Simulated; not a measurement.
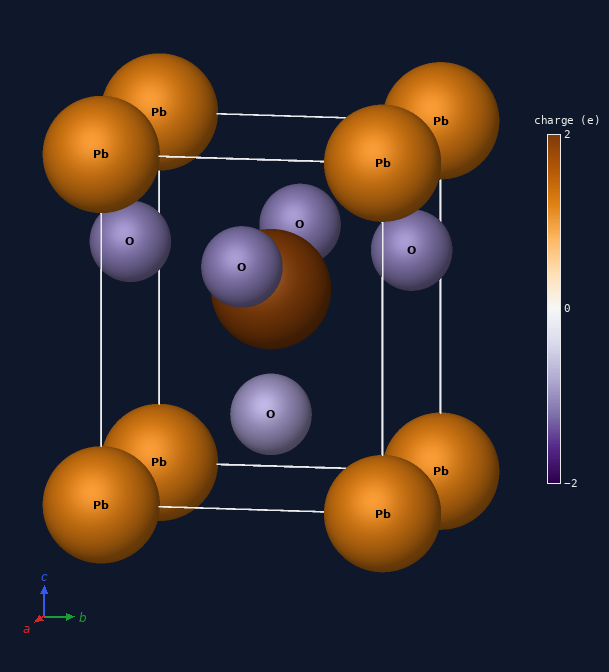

Figure: spheres-only view slightly off an axis. The lines enclose the simulation cell; boundary atoms appear with their images. The atoms of this VPbO₃ cell are coloured by their Bader charge.

Setup: DFT, PAW plane waves, PBEsol, spin-orbit; a plane-wave cutoff of 420 eV, 5×5×4 k-mesh, Gaussian smearing of 0.13 eV, spinor wavefunctions. The state is ferromagnetic.

> Which way does the charge move?

Most positive: V; most negative: O. Charges: about V +2.0 e; Pb +1.3 e; O -1.2 to -1.0 e.

The picture shows a measured structure from the Crystallography Open Database, scaled to 104.2 % of the listed volume; the geometry isn't optimised. The program was used for an electronic-structure calculation on it.

At this level of theory the cell isn't at rest (stretched, at -9 GPa and force components up to 1.8 eV/Å), so its distances can differ from those at equilibrium, the more so the softer the solid, and its magnetic state may change on relaxation.

The run behind this (5 atoms in its input) took 1.9 min on 2 threads (processor not recorded). The program was a development build.
